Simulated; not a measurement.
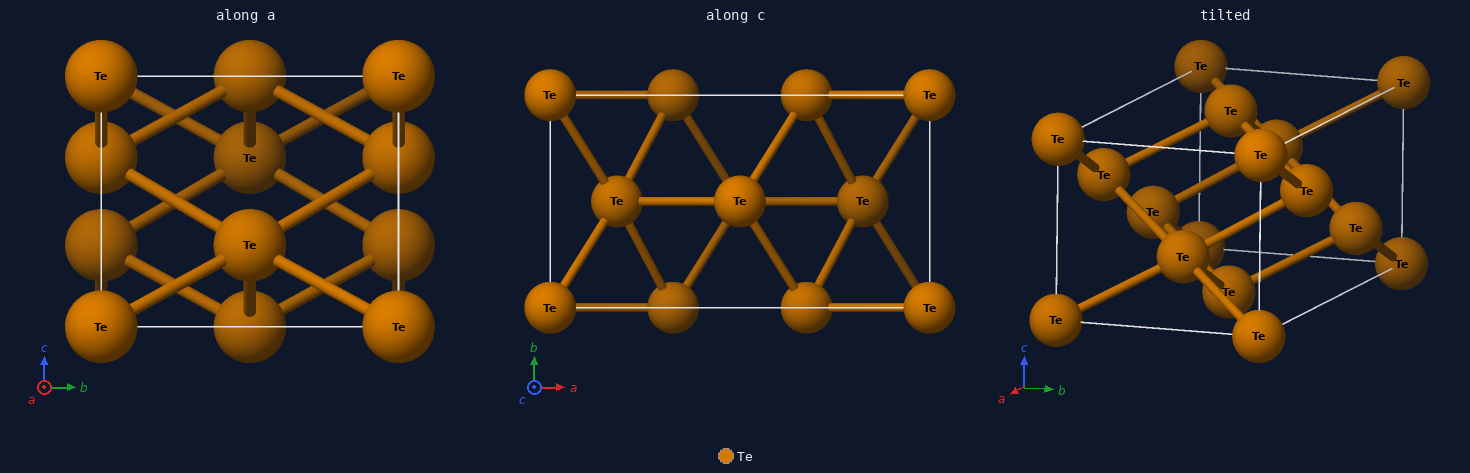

Ball-and-stick drawing of the structure, looking along the a axis, along the c axis and slightly off an axis. The conventional unit cell is outlined; an atom on or near a face, edge or corner is repeated at each equivalent position.

> Count the atoms in the cell.

6 (tellurium), counting shared atoms by their share.

> Which Bravais lattice does it have?

Base-centred monoclinic.

> State the space group and its number.

C2/m (No. 12), with Te on 4i and Te on 2a.

The structure comes from a structure as deposited in the Crystallography Open Database. The cell was then strained or its atoms displaced on purpose. The program was used for an electronic-structure calculation on it.

At this level of theory the cell isn't at rest (compressed, at 4 GPa), so its distances can differ from those at equilibrium, the more so the softer the solid.

The run behind this (3 atoms in its input) took 5.4 s of wall time on one thread of AMD EPYC 9R45 (Zen 5), with a peak memory of 0.6 GiB. The host was shared, and the program was a development build.
